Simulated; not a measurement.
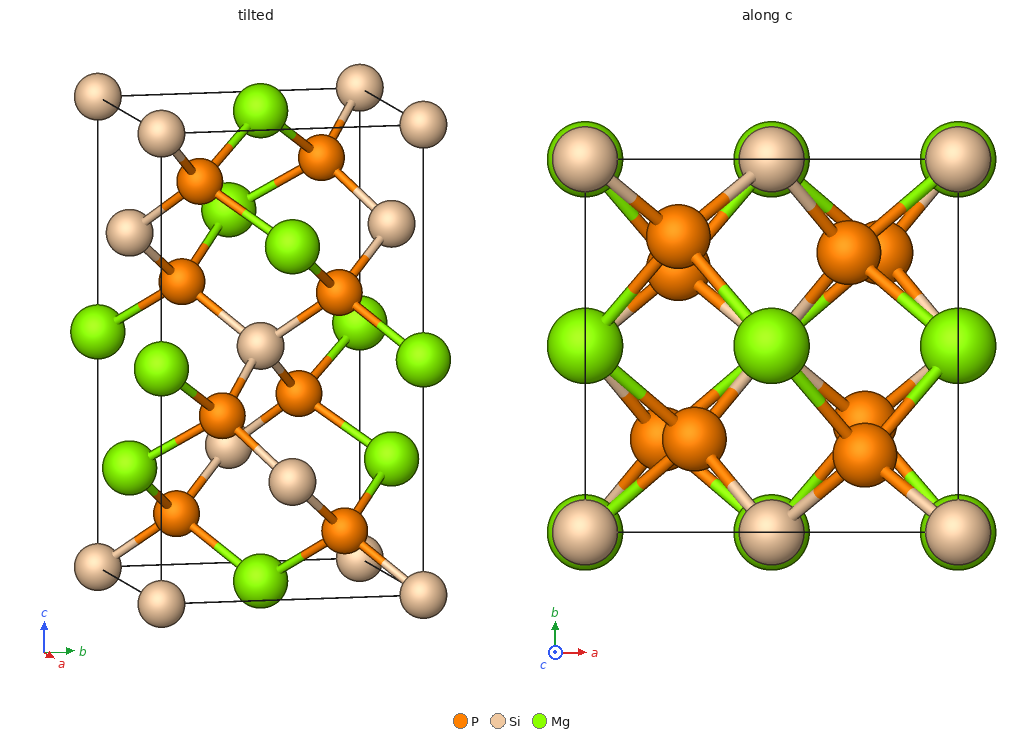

Ball-and-stick representation of a periodic structure, projected slightly off an axis and along the c axis. The outline marks the conventional unit cell.

Bonds shown: Mg–P up to 3.20 Å, P–Si up to 2.53 Å (cut-off distances).

Q: What ratio of elements does the structure have?

A: MgSiP₂. The cell holds 4 Mg, 4 Si, 8 P, counting shared atoms by their share.

Q: What is the Hermann-Mauguin symbol of the space group?

A: I-42d (No. 122), with P on 8d, Si on 4a and Mg on 4b.

Q: Identify the structure type.

A: Chalcopyrite.

Q: How many neighbours does Si have, and of what kind?

A: Each Si has four P in a tetrahedral arrangement.

Q: What kind of network do the bonds form?

A: The bonds build a three-dimensional framework.

The model was built from a structure as deposited in the Crystallography Open Database. Earlier steps of the study may have refined or changed the cell and positions. A calculation with the program used it as input.

The run behind this (8 atoms in its input) took 33 s on 2 threads of Arm Neoverse V2, with a peak memory of 0.83 GiB. The command was `dft run input.yaml --threads 2 --pin off --max-ram 5120MiB --backend cpu --events-out ev --progress --plain --runs-dir out`. The host was shared, and the program was a development build.
